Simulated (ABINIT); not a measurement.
# W (Fm-3m) in ABINIT: reference runs

Aim: a first look at W with PBEsol, on the cell as given and on a disturbed one.

Program: ABINIT 10.8.3 (patched build). These are calculated values, not measurements. Logs are shortened: lines on timing, memory, paths and dates and some standing lists are left out, and cuts for length are marked. The log counts tension as positive stress, the text compression.

## 1. The crystal as given

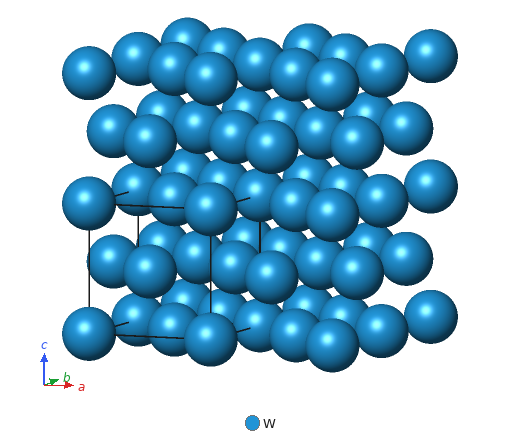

The structure, seen slightly off an axis (tungsten blue).

This isn't the form of W at room conditions, which is bcc.

## 2. Single point, PBEsol

run.abi

```
# Pseudopotentials
pp_dirpath "./"
pseudos "W.upf"

# Structure
acell 5.4251269187 5.4251269187 5.4251269187
rprim
     0.0000000000     0.7071067812     0.7071067812
     0.7071067812     0.0000000000     0.7071067812
     0.7071067812     0.7071067812     0.0000000000
ntypat 1
znucl 74
natom 1
typat 1
xred
     0.0000000000     0.0000000000     0.0000000000

# Plane-wave basis
ecut 1006.821291 eV

# k points
kptopt 1
ngkpt 11 11 11
nshiftk 1
shiftk 0.0 0.0 0.0

# Exchange and correlation
ixc -116133

# Bands and occupations
nband 11
occopt 3
tsmear 0.00183747

# SCF cycle
nstep 100
tolvrs 1.0e-10

# Output
iomode 3
prtwf 0
prtden 0
prteig 0
prtebands 0
enunit 2
```

Potentials or basis: PseudoDojo NC SR PBEsol v0.4.1 standard.

The run is started by

```bash
abinit run.abi > log 2>&1
```

run.abo:

```text
.Version 10.8.3 of ABINIT
 Symmetries : space group Fm -3 m (#225); Bravais cF (face-center cubic)
================================================================================
 Values of the parameters that define the memory need of the present run
     intxc =       0    ionmov =       0      iscf =       7    lmnmax =       8
     lnmax =       8     mgfft =      30  mpssoang =       4    mqgrid =    3001
     natom =       1  nloc_mem =       1    nspden =       1   nspinor =       1
    nsppol =       1      nsym =      48    n1xccc =    2501    ntypat =       1
    occopt =       3   xclevel =       2
       mpw =        1239          nfft =       27000          nkpt =          56
================================================================================
================================================================================

--------------------------------------------------------------------------------
------------- Echo of variables that govern the present computation ------------
--------------------------------------------------------------------------------
 -outvars: echo values of preprocessed input variables --------
            acell      5.4251269187E+00  5.4251269187E+00  5.4251269187E+00 Bohr
              amu      1.83850000E+02
             ecut      3.70000000E+01 Hartree
           enunit           2
                       outvar_i_n : Printing only first  50 k-points.
              ixc     -116133
                       outvar_i_n : Printing only first  50 k-points.
         kptrlatt       11    0    0      0   11    0      0    0   11
          kptrlen      5.96763961E+01
            natom           1
            nband          11
            ngfft          30      30      30
             nkpt          56
            nstep         100
             nsym          48
           ntypat           1
                       prtocc : prtvol=0, do not print more k-points.
           occopt           3
           prtden           0
        prtebands           0
           prteig           0
            prtwf           0
            rprim      0.0000000000E+00  7.0710678120E-01  7.0710678120E-01
                       7.0710678120E-01  0.0000000000E+00  7.0710678120E-01
                       7.0710678120E-01  7.0710678120E-01  0.0000000000E+00
          spgroup         225
           tolvrs      1.00000000E-10
           tsmear      1.83747000E-03 Hartree
            typat      1
                       outvars : Printing only first  50 k-points.
            znucl       74.00000

================================================================================

 chkinp: Checking input parameters for consistency.

================================================================================
== DATASET  1 ==================================================================

--- !DatasetInfo
iteration_state: {dtset: 1, }
dimensions: {natom: 1, nkpt: 56, mband: 11, nsppol: 1, nspinor: 1, nspden: 1, mpw: 1239, }
cutoff_energies: {ecut:  37.0, pawecutdg:  -1.0, }
electrons: {nelect:   1.40000000E+01, charge:   0.00000000E+00, occopt:   3.00000000E+00, tsmear:   1.83747000E-03, }
meta: {optdriver: 0, ionmov: 0, optcell: 0, iscf: 7, paral_kgb: 0, }
...

 Real(R)+Recip(G) space primitive vectors, cartesian coordinates (Bohr,Bohr^-1):
 R(1)=  0.0000000  3.8361440  3.8361440  G(1)= -0.1303392  0.1303392  0.1303392
 R(2)=  3.8361440  0.0000000  3.8361440  G(2)=  0.1303392 -0.1303392  0.1303392
 R(3)=  3.8361440  3.8361440  0.0000000  G(3)=  0.1303392  0.1303392 -0.1303392
 Unit cell volume ucvol=  1.1290540E+02 bohr^3
 Angles (23,13,12)=  6.00000000E+01  6.00000000E+01  6.00000000E+01 degrees

 getcut: wavevector=  0.0000  0.0000  0.0000  ngfft=  30  30  30
         ecut(hartree)=     37.000   => boxcut(ratio)=   2.02175

--- Pseudopotential description ------------------------------------------------
- pspini: atom type   1  psp file is ./W.upf
12 -116133 3 -1 1396                          pspcod,pspxc,lmax,lloc,mmax
     nproj     2     2     2     2

   1.61191382E+02                                ecore*ucvol(ha*bohr**3)
--------------------------------------------------------------------------------

================================================================================

--- !BeginCycle
iteration_state: {dtset: 1, }
solver: {iscf: 7, nstep: 100, nline: 4, wfoptalg: 0, }
tolerances: {tolvrs: 1.00E-10, }
...

     iter   Etot(hartree)      deltaE(h)  residm     vres2
 ETOT  1  -75.786812313905    -7.579E+01 3.156E-01 3.006E+01
 ETOT  2  -75.812011631683    -2.520E-02 9.145E-03 3.200E+00
 ETOT  3  -75.812651779255    -6.401E-04 1.773E-03 1.660E-03
 ETOT  4  -75.812652259795    -4.805E-07 5.682E-03 1.264E-05
 ETOT  5  -75.812652261860    -2.065E-09 1.726E-03 3.943E-08
 ETOT  6  -75.812652261864    -4.405E-12 5.104E-04 9.294E-10
 ETOT  7  -75.812652261865    -8.242E-13 1.051E-03 1.609E-12

 At SCF step    7       vres2   =  1.61E-12 < tolvrs=  1.00E-10 =>converged.

 Cartesian components of stress tensor (hartree/bohr^3)
  sigma(1 1)=  4.27907295E-04  sigma(3 2)=  0.00000000E+00
  sigma(2 2)=  4.27907295E-04  sigma(3 1)=  0.00000000E+00
  sigma(3 3)=  4.27907295E-04  sigma(2 1)=  0.00000000E+00

--- !ResultsGS
iteration_state: {dtset: 1, }
comment   : Summary of ground state results
lattice_vectors:
- [  0.0000000,   3.8361440,   3.8361440, ]
- [  3.8361440,   0.0000000,   3.8361440, ]
- [  3.8361440,   3.8361440,   0.0000000, ]
lattice_lengths: [   5.42513,    5.42513,    5.42513, ]
lattice_angles: [ 60.000,  60.000,  60.000, ] # degrees, (23, 13, 12)
lattice_volume:   1.1290540E+02
convergence: {deltae: -8.242E-13, res2:  1.609E-12, residm:  1.051E-03, diffor: null, }
etotal    :  -7.58126523E+01
entropy   :   0.00000000E+00
fermie    :   6.54151080E-01
cartesian_stress_tensor: # hartree/bohr^3
- [  4.27907295E-04,   0.00000000E+00,   0.00000000E+00, ]
- [  0.00000000E+00,   4.27907295E-04,   0.00000000E+00, ]
- [  0.00000000E+00,   0.00000000E+00,   4.27907295E-04, ]
pressure_GPa:  -1.2589E+01
xred      :
- [  0.0000E+00,   0.0000E+00,   0.0000E+00,  W]
cartesian_forces: # hartree/bohr
- [ -0.00000000E+00,  -0.00000000E+00,  -0.00000000E+00, ]
force_length_stats: {min:   0.00000000E+00, max:   0.00000000E+00, mean:   0.00000000E+00, }
...

 Integrated electronic density in atomic spheres:
 ------------------------------------------------
 Atom  Sphere_radius  Integrated_density
    1        2.00000         10.13014047
================================================================================

 ----iterations are completed or convergence reached----

 Mean square residual over all n,k,spin=   18.473E-07; max=  10.508E-04
 reduced coordinates (array xred) for    1 atoms
       0.000000000000      0.000000000000      0.000000000000
 rms dE/dt=  0.0000E+00; max dE/dt=  0.0000E+00; dE/dt below (all hartree)
    1       0.000000000000      0.000000000000      0.000000000000

 cartesian coordinates (angstrom) at end:
    1      0.00000000000000     0.00000000000000     0.00000000000000

 cartesian forces (hartree/bohr) at end:
    1     -0.00000000000000    -0.00000000000000    -0.00000000000000
 frms,max,avg= 0.0000000E+00 0.0000000E+00   0.000E+00  0.000E+00  0.000E+00 h/b

 cartesian forces (eV/Angstrom) at end:
    1     -0.00000000000000    -0.00000000000000    -0.00000000000000
 frms,max,avg= 0.0000000E+00 0.0000000E+00   0.000E+00  0.000E+00  0.000E+00 e/A
 length scales=  5.425126918700  5.425126918700  5.425126918700 bohr
              =  2.870853529685  2.870853529685  2.870853529685 angstroms
 Fermi (or HOMO) energy (hartree) =   0.65415   Average Vxc (hartree)=  -0.51005
 Eigenvalues (hartree) for nkpt=  56  k points:
 kpt#   1, nband= 11, wtk=  0.00075, kpt=  0.0000  0.0000  0.0000 (reduced coord)
  -2.05373   -0.71771   -0.71771   -0.71771    0.32690    0.63417    0.63417    0.63417
   0.74558    0.74558    1.12393
      occupation numbers for kpt#   1
   2.00000    2.00000    2.00000    2.00000    2.00000    1.99996    1.99996    1.99996
   0.00000    0.00000    0.00000
 prteigrs : prtvol=0 or 1, do not print more k-points.

 Fermi (or HOMO) energy (eV) =  17.80036   Average Vxc (eV)= -13.87912
 Eigenvalues (   eV  ) for nkpt=  56  k points:
 kpt#   1, nband= 11, wtk=  0.00075, kpt=  0.0000  0.0000  0.0000 (reduced coord)
 -55.88490  -19.52978  -19.52978  -19.52978    8.89548   17.25671   17.25671   17.25671
  20.28827   20.28827   30.58364
 prteigrs : prtvol=0 or 1, do not print more k-points.

--- !EnergyTerms
iteration_state     : {dtset: 1, }
comment             : Components of total free energy in Hartree
kinetic             :  2.02334201146744E+01
hartree             :  8.42272413505571E+00
xc                  : -1.64355852694074E+01
Ewald energy        : -5.85635574926525E+01
psp_core            :  1.42766761686305E+00
local_psp           : -4.35333311336842E+01
non_local_psp       :  1.26363277507678E+01
internal            : -7.58123342783830E+01
'-kT*entropy'       : -3.17983482136592E-04
total_energy        : -7.58126522618652E+01
total_energy_eV     : -2.06296736302986E+03
band_energy         : -5.17851492752246E+00
...

 Cartesian components of stress tensor (hartree/bohr^3)
  sigma(1 1)=  4.27907295E-04  sigma(3 2)=  0.00000000E+00
  sigma(2 2)=  4.27907295E-04  sigma(3 1)=  0.00000000E+00
  sigma(3 3)=  4.27907295E-04  sigma(2 1)=  0.00000000E+00

-Cartesian components of stress tensor (GPa)         [Pressure= -1.2589E+01 GPa]
- sigma(1 1)=  1.25894673E+01  sigma(3 2)=  0.00000000E+00
- sigma(2 2)=  1.25894673E+01  sigma(3 1)=  0.00000000E+00
- sigma(3 3)=  1.25894673E+01  sigma(2 1)=  0.00000000E+00

== END DATASET(S) ==============================================================
================================================================================

 -outvars: echo values of variables after computation  --------
            acell      5.4251269187E+00  5.4251269187E+00  5.4251269187E+00 Bohr
           etotal     -7.5812652262E+01
            fcart     -0.0000000000E+00 -0.0000000000E+00 -0.0000000000E+00
            rprim      0.0000000000E+00  7.0710678120E-01  7.0710678120E-01
                       7.0710678120E-01  0.0000000000E+00  7.0710678120E-01
                       7.0710678120E-01  7.0710678120E-01  0.0000000000E+00
           strten      4.2790729520E-04  4.2790729520E-04  4.2790729520E-04
                       0.0000000000E+00  0.0000000000E+00  0.0000000000E+00
 Calculation completed.
```

Run time: 14 s. Hardware: 1 thread of Arm Neoverse V2, shared host; peak memory 0.07 GiB.

What came out:

```yaml
Free_energy: -2062.9674 eV
Pressure: -12.6 GPa
Band_gap_on_the_k_mesh: none (metal or under the smearing width)
Valence_electrons_inside_the_program's_atomic_spheres: W 10.13 (radii [1.0584] Å)
```

## 3. Single point, PBEsol (cell strained at random at fixed volume)

run.abi

```
# Pseudopotentials
pp_dirpath "./"
pseudos "W.upf"

# Structure
acell 2.8568487963 2.8725946042 2.8904868941 Angstrom
rprim
     0.0041734795     0.7029521487     0.7112249002
     0.7065772515     0.0038515703     0.7076254328
     0.7106574343     0.7035229961    -0.0046265562
ntypat 1
znucl 74
natom 1
typat 1
xred
    -0.0067530000    -0.0087400000     0.0141000000
chkprim 0
chksymtnons 0
tolsym 1.0e-6

# Plane-wave basis
ecut 37.0

# k points
kptopt 1
ngkpt 11 11 11
nshiftk 1
shiftk 0.0 0.0 0.0

# Exchange and correlation
ixc -116133

# Bands and occupations
nband 11
occopt 3
tsmear 0.00183747

# SCF cycle
nstep 100
tolvrs 1.0e-10

# Output
iomode 3
prtwf 0
prtden 0
prteig 0
prtebands 0
```

Potentials or basis: PseudoDojo NC SR PBEsol v0.4.1 standard.

The run is started by

```bash
abinit run.abi > log 2>&1
```

run.abo:

```text
.Version 10.8.3 of ABINIT
 Symmetries : space group P-1 (#  2); Bravais aP (primitive triclinic)
================================================================================
 Values of the parameters that define the memory need of the present run
     intxc =       0    ionmov =       0      iscf =       7    lmnmax =       8
     lnmax =       8     mgfft =      30  mpssoang =       4    mqgrid =    3001
     natom =       1  nloc_mem =       1    nspden =       1   nspinor =       1
    nsppol =       1      nsym =       2    n1xccc =    2501    ntypat =       1
    occopt =       3   xclevel =       2
       mpw =        1241          nfft =       27000          nkpt =         666
================================================================================
================================================================================

--------------------------------------------------------------------------------
[... 177 lines left out ...]
  sigma(1 1)=  4.04950421E-04  sigma(3 2)=  3.48047954E-05
  sigma(2 2)=  4.85900219E-04  sigma(3 1)=  2.49310097E-05
  sigma(3 3)=  3.87167665E-04  sigma(2 1)= -8.25602048E-05

-Cartesian components of stress tensor (GPa)         [Pressure= -1.2534E+01 GPa]
- sigma(1 1)=  1.19140527E+01  sigma(3 2)=  1.02399243E+00
- sigma(2 2)=  1.42956780E+01  sigma(3 1)=  7.33495630E-01
- sigma(3 3)=  1.13908660E+01  sigma(2 1)= -2.42900509E+00

== END DATASET(S) ==============================================================
================================================================================

 -outvars: echo values of variables after computation  --------
            acell      5.3986618081E+00  5.4284170727E+00  5.4622286004E+00 Bohr
           etotal     -7.5812803108E+01
            fcart     -0.0000000000E+00 -0.0000000000E+00 -0.0000000000E+00
            rprim      4.1734795000E-03  7.0295214870E-01  7.1122490020E-01
                       7.0657725150E-01  3.8515703000E-03  7.0762543280E-01
                       7.1065743430E-01  7.0352299610E-01 -4.6265562000E-03
           strten      4.0495042052E-04  4.8590021943E-04  3.8716766522E-04
                       3.4804795437E-05  2.4931009711E-05 -8.2560204760E-05
           xangst      1.1143277181E-02  1.5014425355E-02 -3.1675704928E-02
             xred     -6.7530000000E-03 -8.7400000000E-03  1.4100000000E-02
 Calculation completed.
```

Wall time 2.7 min (1 thread of Arm Neoverse V2, shared host); peak memory 0.2 GiB.

Results:

```yaml
Free_energy: -2062.9715 eV
Pressure: -12.5 GPa
Band_gap_on_the_k_mesh: none (metal or under the smearing width)
Valence_electrons_inside_the_program's_atomic_spheres: W 10.14 (radii [1.0584] Å)
```

Stress tensor (GPa, compression positive):
```
-11.91   2.43  -0.73
  2.43 -14.30  -1.02
 -0.73  -1.02 -11.39
```

Levels at points of the mesh, in eV from the Fermi level:
| k point | band 3 | band 4 | band 5 | band 6 | band 7 | band 8 | band 9 | band 10 | band 11 |
| --- | --- | --- | --- | --- | --- | --- | --- | --- | --- |
| (0.00, 0.00, 0.00) | -37.34 | -37.31 | -8.91 | -0.74 | -0.57 | -0.35 | 2.38 | 2.59 | 12.77 |
